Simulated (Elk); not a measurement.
**Optical-spectrum calculation of Ti₂O (part 2 of 2)**

Continued. System: Ti₂O (P-3m1, 3 atoms in the cell). Method: DFT, PBE, all-electron APW+lo, Dirac cores, scalar-relativistic bands with second-variational spin-orbit coupling (Elk 11.2.3 (patched build)); R·Gmax 8, 11×11×6 k-mesh. The structure derives from an entry of the Crystallography Open Database. It belongs to a series of runs on one base structure; here: absorption at the Ti L2,3 edge.

Geometry of the input (Å; fractional positions):
```
2.9194  0.0000  0.0000
-1.4597  2.5283  0.0000
0.0000  0.0000  4.7130
Ti 0.6667  0.3333  0.2787
Ti 0.3333  0.6667  0.7213
O  0.0000  0.0000  0.0000
```

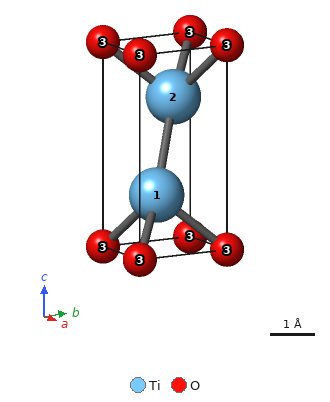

The input geometry (ball-and-stick view of the cell of the calculation, seen slightly off an axis; atoms are numbered from 1 in the order of the input).

## INFO.OUT, continued
```
Energies :
 Fermi                       :     0.31594764009232
 sum of occupied eigenvalues :     -1033.0871548926
 electron kinetic            :      1795.9938998097
 core electron kinetic       :      1168.1254244120
 Coulomb                     :     -3486.9844168648
 Coulomb potential           :     -2708.6215750449
 nuclear-nuclear             :     -327.98263877739
 electron-nuclear            :     -3619.0716818654
 Hartree                     :      460.06990377797
 Madelung                    :     -2132.6736293424
 xc potential                :     -120.45947965740
 xc effective B-field        :    -0.45039818755279E-11
 external B-field            :      0.0000000000000
 exchange                    :     -90.704068513369
 correlation                 :     -2.2115302984119
 electron entropic           :    -0.98595064538033E-02
 total energy                :     -1783.9159753733
 (external B-field energy excluded from total)

Charges :
 core                        :    10.00000000
 valence                     :    42.00000000
 interstitial                :    5.358469977
 muffin-tins (core leakage)
  species : 1 (Ti)
   atom 1                    :    19.57825173     ( -0.9894405295E-07)
   atom 2                    :    19.57825173     ( -0.9894405295E-07)
  species : 2 (O)
   atom 1                    :    7.485026557     ( -0.1776354019E-06)
 total in muffin-tins        :    46.64153002
 total calculated charge     :    51.99910977
 total charge                :    52.00000000
 error                       :   0.8902303406E-03

Moments :
 interstitial                :  -0.2194369097E-19 -0.3808460133E-19 -0.1100189628E-26
 muffin-tins
  species : 1 (Ti)
   atom 1                    :  -0.2201470485E-20  0.2185562666E-21   0.000000000
   atom 2                    :  -0.2201470485E-20  0.2185562666E-21   0.000000000
  species : 2 (O)
   atom 1                    :  -0.5571745452E-24  0.7245530198E-25  0.5005575108E-25
 total in muffin-tins        :  -0.4403498144E-20  0.4371849884E-21  0.5005575108E-25
 total moment                :  -0.2634718911E-19 -0.3764741634E-19  0.4895556145E-25

RMS change in Kohn-Sham potential (target) :   0.6428175561     (  0.1000000000E-05)
Absolute change in total energy (target)   :   0.1360972316     (  0.1000000000E-04)

[... loops left out ...]

┌──────────────────┐
│ Loop number : 16 │
└──────────────────┘

Energies :
 Fermi                       :     0.42167836738417
 sum of occupied eigenvalues :     -1028.0810350330
 electron kinetic            :      1798.6820361528
 core electron kinetic       :      1168.0083519719
 Coulomb                     :     -3488.6225816667
 Coulomb potential           :     -2706.2608354366
 nuclear-nuclear             :     -327.98263877739
 electron-nuclear            :     -3624.7459765548
 Hartree                     :      464.10603366551
 Madelung                    :     -2135.4921639484
 xc potential                :     -120.50223574915
 xc effective B-field        :    -0.43693544961767E-11
 external B-field            :      0.0000000000000
 exchange                    :     -90.834307593289
 correlation                 :     -2.2154873947942
 electron entropic           :    -0.13986281883034E-01
 total energy                :     -1783.0043267838
 (external B-field energy excluded from total)

Charges :
 core                        :    10.00000000
 valence                     :    42.00000000
 interstitial                :    5.190725742
 muffin-tins (core leakage)
  species : 1 (Ti)
   atom 1                    :    19.82821970     ( -0.9897346676E-07)
   atom 2                    :    19.82821970     ( -0.9897346676E-07)
  species : 2 (O)
   atom 1                    :    7.152834851     ( -0.1741083802E-06)
 total in muffin-tins        :    46.80927426
 total calculated charge     :    51.99908080
 total charge                :    52.00000000
 error                       :   0.9192026439E-03

Moments :
 interstitial                :  -0.2857484584E-17 -0.5005359913E-17  0.5248980159E-25
 muffin-tins
  species : 1 (Ti)
   atom 1                    :  -0.5581278091E-21 -0.7914426768E-22   0.000000000
   atom 2                    :  -0.5581278091E-21 -0.7914426768E-22   0.000000000
  species : 2 (O)
   atom 1                    :  -0.6932826182E-24 -0.2185652887E-24 -0.1736652446E-25
 total in muffin-tins        :  -0.1116948901E-20 -0.1585071007E-21 -0.1736652446E-25
 total moment                :  -0.2858601533E-17 -0.5005518420E-17  0.3512327713E-25

RMS change in Kohn-Sham potential (target) :   0.1078204506E-06 (  0.1000000000E-05)
Absolute change in total energy (target)   :   0.5510640676E-05 (  0.1000000000E-04)

Convergence targets achieved

┌──────────────────┐
│ Loop number : 17 │
└──────────────────┘

Energies :
 Fermi                       :     0.42167843732072
 sum of occupied eigenvalues :     -1028.0810319553
 electron kinetic            :      1798.6820381848
 core electron kinetic       :      1168.0083522023
 Coulomb                     :     -3488.6225813590
 Coulomb potential           :     -2706.2608351432
 nuclear-nuclear             :     -327.98263877739
 electron-nuclear            :     -3624.7459761558
 Hartree                     :      464.10603357419
 Madelung                    :     -2135.4921637874
 xc potential                :     -120.50223499694
 xc effective B-field        :    -0.43693540404807E-11
 external B-field            :      0.0000000000000
 exchange                    :     -90.834307585856
 correlation                 :     -2.2154873907190
 electron entropic           :    -0.13986282742015E-01
 total energy                :     -1783.0043244335
 (external B-field energy excluded from total)

Charges :
 core                        :    10.00000000
 valence                     :    42.00000000
 interstitial                :    5.190725643
 muffin-tins (core leakage)
  species : 1 (Ti)
   atom 1                    :    19.82821974     ( -0.9897353426E-07)
   atom 2                    :    19.82821974     ( -0.9897353426E-07)
  species : 2 (O)
   atom 1                    :    7.152834879     ( -0.1741081483E-06)
 total in muffin-tins        :    46.80927436
 total calculated charge     :    51.99908080
 total charge                :    52.00000000
 error                       :   0.9192030241E-03

Moments :
 interstitial                :  -0.2857339078E-17 -0.5005223209E-17 -0.2382029503E-24
 muffin-tins
  species : 1 (Ti)
   atom 1                    :   0.1398520179E-20 -0.4429179083E-21   0.000000000
   atom 2                    :   0.1398520179E-20 -0.4429179083E-21   0.000000000
  species : 2 (O)
   atom 1                    :  -0.3035772490E-25 -0.2026861660E-24  0.5198864645E-25
 total in muffin-tins        :   0.2797010000E-20 -0.8860385028E-21  0.5198864645E-25
 total moment                :  -0.2854542068E-17 -0.5006109247E-17 -0.1862143039E-24

┌──────────────────────────────┐
│ Self-consistent loop stopped │
└──────────────────────────────┘

Wrote STATE.OUT
```

## File EVALCORE.OUT
```
Species :    1 (Ti), atom :    1
 n =  1, l =  0, k =  1 :   -178.2720527
 n =  2, l =  0, k =  1 :   -19.09932450

Species :    1 (Ti), atom :    2
 n =  1, l =  0, k =  1 :   -178.2720527
 n =  2, l =  0, k =  1 :   -19.09932450

Species :    2 (O), atom :    1
 n =  1, l =  0, k =  1 :   -18.26034453
```

## File LINENGY.OUT
```
Species : 1 (Ti), atom : 1
 APW functions :
  l = 0, energy derivative = 0 :   0.1500000000
  l = 1, energy derivative = 0 :   0.1500000000
  l = 2, energy derivative = 0 :   0.1500000000
  l = 3, energy derivative = 0 :   0.1500000000
  l = 4, energy derivative = 0 :   0.1500000000
  l = 5, energy derivative = 0 :   0.1500000000
  l = 6, energy derivative = 0 :   0.1500000000
  l = 7, energy derivative = 0 :   0.1500000000
  l = 8, energy derivative = 0 :   0.1500000000
  l = 9, energy derivative = 0 :   0.1500000000
  l = 10, energy derivative = 0 :   0.1500000000
 local-orbital functions :
  l.o. = 1, l = 0, energy derivative = 0 :   0.1500000000
  l.o. = 1, l = 0, energy derivative = 1 :   0.1500000000
  l.o. = 2, l = 1, energy derivative = 0 :   0.1500000000
  l.o. = 2, l = 1, energy derivative = 1 :   0.1500000000
  l.o. = 3, l = 2, energy derivative = 0 :   0.1500000000
  l.o. = 3, l = 2, energy derivative = 1 :   0.1500000000
  l.o. = 4, l = 0, energy derivative = 0 :   0.1500000000
  l.o. = 4, l = 0, energy derivative = 0 :   -1.667582827
  l.o. = 5, l = 1, energy derivative = 0 :   0.1500000000
  l.o. = 5, l = 1, energy derivative = 0 :  -0.7843170955
  l.o. = 6, l = 1, energy derivative = 0 :   0.1500000000
  l.o. = 6, l = 1, energy derivative = 0 :   -15.69187500
  l.o. = 7, l = 1, energy derivative = 0 :   0.1500000000
  l.o. = 7, l = 1, energy derivative = 1 :   0.1500000000
  l.o. = 7, l = 1, energy derivative = 2 :   0.1500000000
  l.o. = 8, l = 2, energy derivative = 0 :   0.1500000000
  l.o. = 8, l = 2, energy derivative = 1 :   0.1500000000
  l.o. = 8, l = 2, energy derivative = 2 :   0.1500000000

Species : 1 (Ti), atom : 2
 APW functions :
  l = 0, energy derivative = 0 :   0.1500000000
  l = 1, energy derivative = 0 :   0.1500000000
  l = 2, energy derivative = 0 :   0.1500000000
  l = 3, energy derivative = 0 :   0.1500000000
  l = 4, energy derivative = 0 :   0.1500000000
  l = 5, energy derivative = 0 :   0.1500000000
  l = 6, energy derivative = 0 :   0.1500000000
  l = 7, energy derivative = 0 :   0.1500000000
  l = 8, energy derivative = 0 :   0.1500000000
  l = 9, energy derivative = 0 :   0.1500000000
  l = 10, energy derivative = 0 :   0.1500000000
 local-orbital functions :
  l.o. = 1, l = 0, energy derivative = 0 :   0.1500000000
  l.o. = 1, l = 0, energy derivative = 1 :   0.1500000000
  l.o. = 2, l = 1, energy derivative = 0 :   0.1500000000
  l.o. = 2, l = 1, energy derivative = 1 :   0.1500000000
  l.o. = 3, l = 2, energy derivative = 0 :   0.1500000000
  l.o. = 3, l = 2, energy derivative = 1 :   0.1500000000
  l.o. = 4, l = 0, energy derivative = 0 :   0.1500000000
  l.o. = 4, l = 0, energy derivative = 0 :   -1.667582827
  l.o. = 5, l = 1, energy derivative = 0 :   0.1500000000
  l.o. = 5, l = 1, energy derivative = 0 :  -0.7843170955
  l.o. = 6, l = 1, energy derivative = 0 :   0.1500000000
  l.o. = 6, l = 1, energy derivative = 0 :   -15.69187500
  l.o. = 7, l = 1, energy derivative = 0 :   0.1500000000
  l.o. = 7, l = 1, energy derivative = 1 :   0.1500000000
  l.o. = 7, l = 1, energy derivative = 2 :   0.1500000000
  l.o. = 8, l = 2, energy derivative = 0 :   0.1500000000
  l.o. = 8, l = 2, energy derivative = 1 :   0.1500000000
  l.o. = 8, l = 2, energy derivative = 2 :   0.1500000000

Species : 2 (O), atom : 1
 APW functions :
  l = 0, energy derivative = 0 :   0.1500000000
  l = 1, energy derivative = 0 :   0.1500000000
  l = 2, energy derivative = 0 :   0.1500000000
  l = 3, energy derivative = 0 :   0.1500000000
  l = 4, energy derivative = 0 :   0.1500000000
  l = 5, energy derivative = 0 :   0.1500000000
  l = 6, energy derivative = 0 :   0.1500000000
  l = 7, energy derivative = 0 :   0.1500000000
  l = 8, energy derivative = 0 :   0.1500000000
  l = 9, energy derivative = 0 :   0.1500000000
  l = 10, energy derivative = 0 :   0.1500000000
 local-orbital functions :
  l.o. = 1, l = 0, energy derivative = 0 :   0.1500000000
  l.o. = 1, l = 0, energy derivative = 1 :   0.1500000000
  l.o. = 2, l = 1, energy derivative = 0 :   0.1500000000
  l.o. = 2, l = 1, energy derivative = 1 :   0.1500000000
  l.o. = 3, l = 0, energy derivative = 0 :   0.1500000000
  l.o. = 3, l = 0, energy derivative = 0 :  -0.8503329111E-01
  l.o. = 4, l = 1, energy derivative = 0 :   0.1500000000
  l.o. = 4, l = 1, energy derivative = 1 :   0.1500000000
  l.o. = 4, l = 1, energy derivative = 2 :   0.1500000000
```

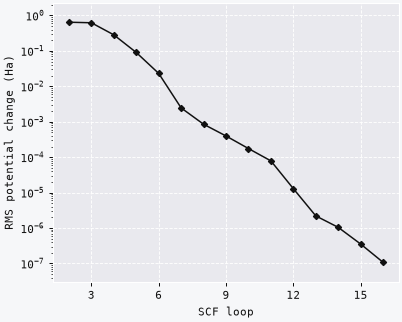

Convergence of the self-consistent field: RMS potential change against the SCF loop. The residual falls at every step.

## Results in brief

| quantity | value |
| --- | --- |
| outcome | converged |
| space group (tolerance 0.01 Å) | P-3m1 (164) |
| total energy | −1783.004324 hartree |
| Fermi energy | 0.421678 hartree |
| hardware | 1 thread of Arm Neoverse N1, 90 GiB of memory available, shared host |
| wall time | 19 min |
| peak memory | 0.27 GiB |

## Notes

Warnings of the run: spin-orbit splittings by the second variation are low, by 9 per cent in xenon's p shell and 22 in radon's: local-orbitals by j (lorbdm 7 and 8, zora) mend levels alone.
